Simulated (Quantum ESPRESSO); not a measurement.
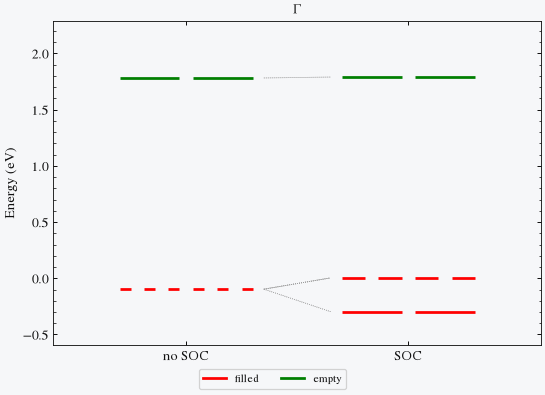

Levels at Γ, each bar one state with spin counted. Zero is the valence top without spin-orbit coupling, and the two sets are aligned on the mean of the six top valence states at Γ.

System: antifluorite-type K$_{2}$Se, space group Fm-3m (No. 225), 3 atoms in the primitive cell; cubic a = 7.827 Å. Run without spin-orbit coupling: LDA, GBRV 1.5 LDA, 6×6×6 k mesh, 612 eV cutoff, Fermi-Dirac smearing of 0.05 eV (Quantum ESPRESSO 7.5). Run with it: LDA, PseudoDojo 0.4 FR PBE standard, 3×3×3 k mesh, 1170 eV cutoff, Fermi-Dirac smearing of 0.05 eV (Quantum ESPRESSO 7.5). Neither carries moments.

Q: How does spin-orbit coupling split the valence top at Γ?

A: The threefold valence top at Γ (six states with spin) splits into a fourfold level on top and a twofold one 0.30 eV below it, the split-off level.

Q: What happens to the direct gaps?

A: The vertical gap goes from 1.88 to 1.79 eV at Γ. A third of the splitting is 0.10 eV, which accounts for the change at Γ: the fourfold level rises by about that much.

The two runs use different potential files, which adds a little to the differences. LDA, GGA and most meta-GGA functionals understate gaps. with SOC: the k mesh is coarse, so the values aren't converged. with SOC: the potentials were made for another functional.

Wall-clock times with 3 atoms in the input: LDA single point, 25 s on 2 MPI ranks of Intel Xeon Platinum 8488C (Sapphire Rapids); LDA single point with spin-orbit coupling, 89 s on one thread of Arm Neoverse V1. Launch command of the longer: `OMP_NUM_THREADS=1 pw.x -in pw.in > pw.out`. The times give a sense of scale, and aren't a controlled comparison. The hosts were shared with other jobs.
